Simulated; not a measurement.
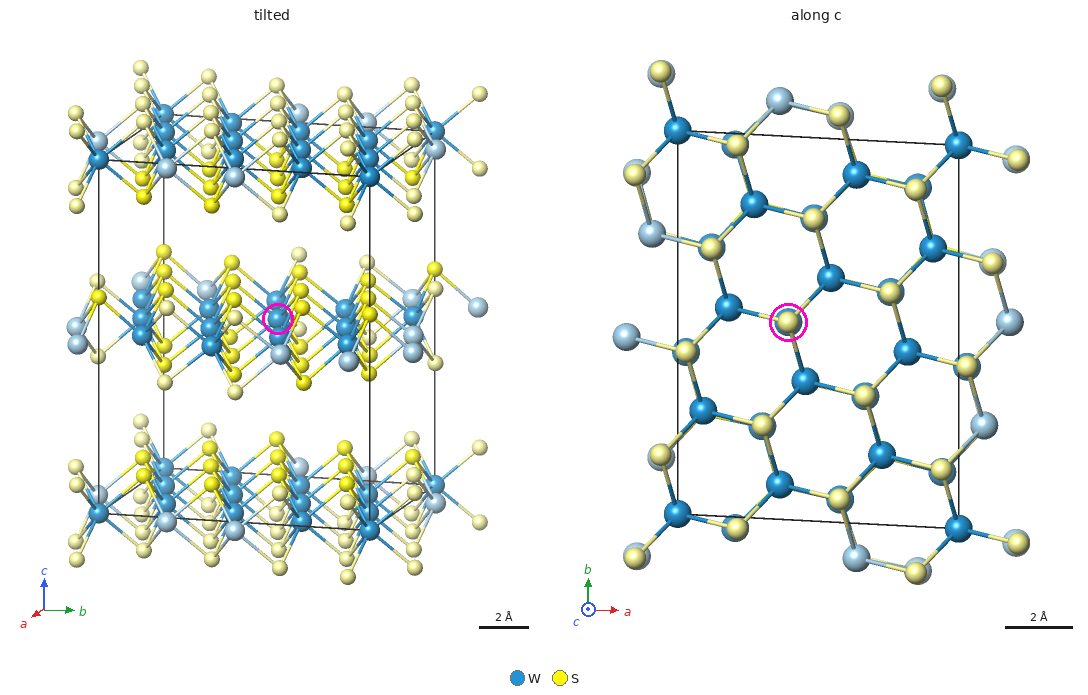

Drawn in the ball-and-stick manner and seen slightly off an axis and along the c axis. The parallelepiped is the simulation cell. Atoms just outside the outline that bond to atoms inside are added, in fainter colours.

The lattice constants are a = 8.43 Å, b = 11.49 Å, c = 14.87 Å, α = 90.00°, β = 90.00°, γ = 93.00°.

Contacts drawn as bonds: S–W up to 3.05 Å (cut-off distances).

The composition is W22S43.

Describe the environment of the S atoms.

Answer. Each S has three W in a trigonal pyramidal arrangement at about 2.4 to 2.5 Å.

Name the atom inside the ring and give its neighbours.

Answer. It is a tungsten atom, bonded to six S in a trigonal prismatic arrangement at about 2.4 Å.

How far does the bonding extend?

Answer. The contacts within bonding distance build WS2 and W11S21 layers parallel to (001).

Starting structure: a structure listed in the Materials Project, repeated into a supercell with a point defect put in. The atoms were relaxed in a fixed cell with the program, DFT PBE, scalar-relativistic, plane waves, PAW.

Run time: the PBE relaxation behind this (65 atoms in its input) took 3.1 min of wall time on 8 threads of Intel Xeon Platinum 8259CL (Skylake/Cascade Lake), with a peak memory of 8.2 GiB. The host was shared, so the time is rough. The program was a development build.
